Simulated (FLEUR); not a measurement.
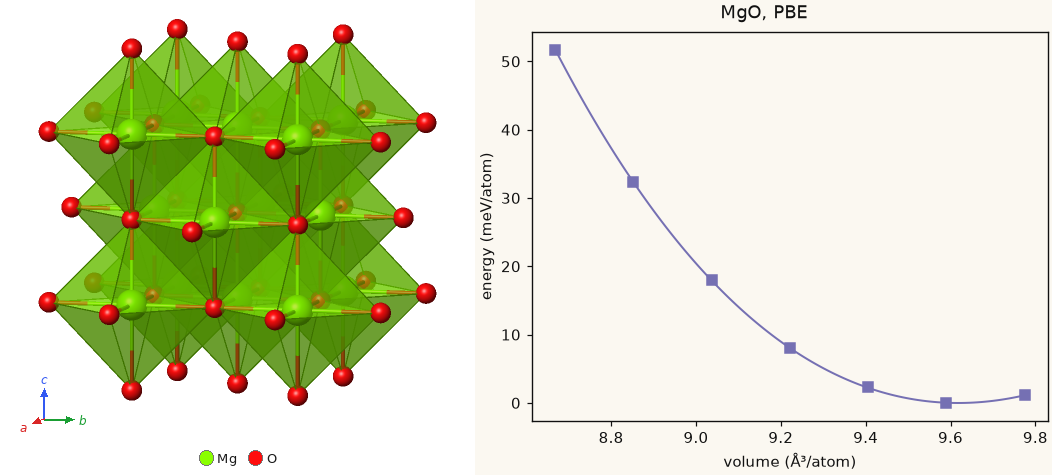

The picture above shows the energy against volume for MgO, space group Fm-3m (No. 225). The conventional cell is drawn beside the plot.

The given structure:
```cif
data_structure
_symmetry_space_group_name_H-M 'P 1'
_symmetry_Int_Tables_number 1
_cell_length_a 2.9656
_cell_length_b 2.9656
_cell_length_c 2.9656
_cell_angle_alpha 60.000
_cell_angle_beta 60.000
_cell_angle_gamma 60.000
_cell_volume 18.44
loop_
_atom_site_label
_atom_site_type_symbol
_atom_site_fract_x
_atom_site_fract_y
_atom_site_fract_z
_atom_site_occupancy
Mg1 Mg 0.00000 0.00000 0.00000 1
O1 O 0.50000 0.50000 0.50000 1
```

How it was computed, with FLEUR MaX-R8.1 (later development tree): all-electron LAPW DFT, no spin polarisation; energies at scaled volumes of the given cell, shape and fractions fixed, counted from the fit's minimum, third-order Birch-Murnaghan fit. Level: PBE.

| setting | value |
| --- | --- |
| k mesh | 11×11×11 |
| occupations | Fermi–Dirac |
| smearing width | 0.05 eV |
| potentials | all electron |
| program settings | basis FLAPW, kmax 4.35 1/bohr |

This calculation gives: equilibrium volume 9.62 Å³/atom and bulk modulus 146 GPa.

Now the level changes from PBE to SCAN. What happens?

The equilibrium volume falls from 9.62 to 9.22 Å³/atom (−4.2 %) and the bulk modulus rises from 146 to 164 GPa (+12 %).

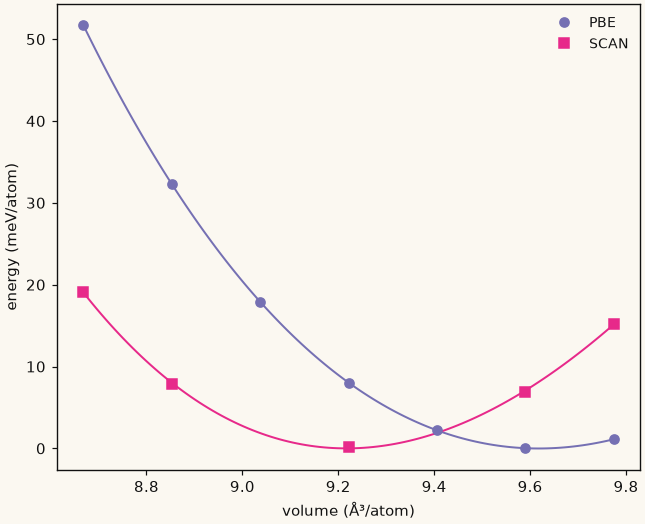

The two results together.

V0 and the bulk modulus come from third-order Birch–Murnaghan fits.
